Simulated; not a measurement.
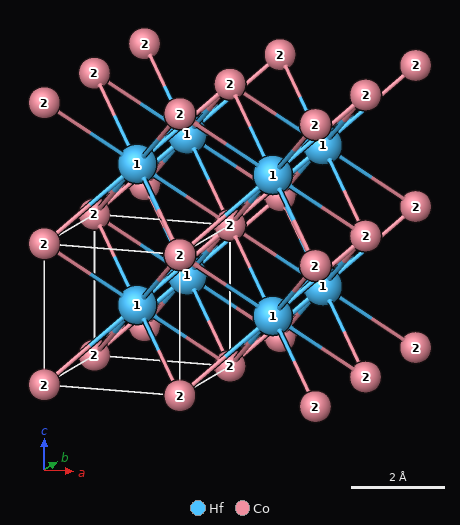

This is a crystal of HfCo (set up in Pm-3m). Style: ball-and-stick. Shown: the cell of the calculation, repeated 2 × 2 × 2 with one cell outlined, slightly off an axis.

All numbers below come from DFT PBEsol, scalar-relativistic, plane waves, PAW. Set-up: plane-wave cutoff 420 eV; k-point mesh 14 × 14 × 14; occupations gaussian; smearing width 0.1 eV; no spin polarisation.

Change: All lengths are scaled by −2.0 % (volume −6.0 %), the atoms keeping their fractional coordinates. No relaxation follows.

What does the calculation give for the changed structure?

The energy rises by 33.6 meV per atom. Pressure: 0.0 GPa before, 12.5 GPa after. All forces vanish by symmetry. Some distances before and after: Co–Hf 2.693 → 2.638 Å. The space group stays Pm-3m (No. 221).

Drawn alike, the variant:

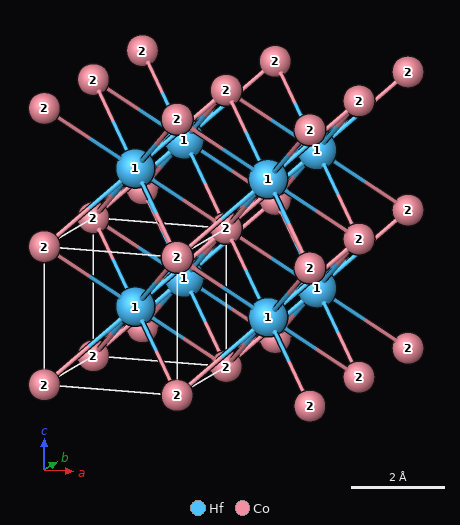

Limits of the set-up: an element that often carries a moment was run without spin polarisation.

Of two timed runs behind this (PBEsol single point; inputs of 2 atoms), the shorter took 9 s of wall time and the longer 43 s, on one thread of Arm Neoverse N1. The hosts were shared with other jobs. The program was a development build.
